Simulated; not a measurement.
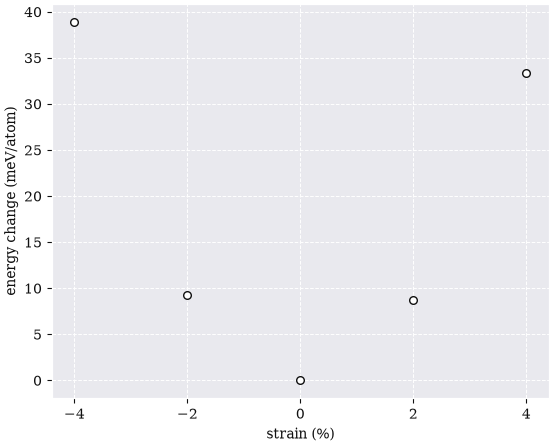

The plot gives the computed energy change against strain.

Computed with an electronic-structure code: energy, stress and cell of a relaxed crystal along a series of strains, atoms and what the cell freedom names relaxed within the symmetry; plane waves with PAW datasets, Γ-centred k mesh; energies extrapolated to zero smearing. Level: PBEsol, no spin polarisation.

For which of these solids was it computed?
A. AlGaAs₂, R3m (No. 160), 22.8 Å³/atom, strain kind biaxial ab
B. Ti₃AlC₂, P6_3/mmc (No. 194), 12.4 Å³/atom, strain kind biaxial ab
C. TaN, P6/mmm (No. 191), 11.4 Å³/atom, strain kind biaxial ab

A, AlGaAs₂: energy change from 0.00 meV/atom to 38.89 meV/atom. The others give: Ti₃AlC₂, energy change from 0.00 meV/atom to 13.53 meV/atom; TaN, energy change from 0 meV/atom to 132 meV/atom.

For AlGaAs₂, limits of the calculation: a crossing between the sampled k points may be missed.

Time and hardware: 17 timed runs behind this (inputs of 6 to 12 atoms) needed 7.3 s to 4 min of wall time each (median 92 s), on 1 to 2 threads of various Arm Neoverse and Intel Xeon processors. The hosts were shared, so the times are rough. The program was a development build.
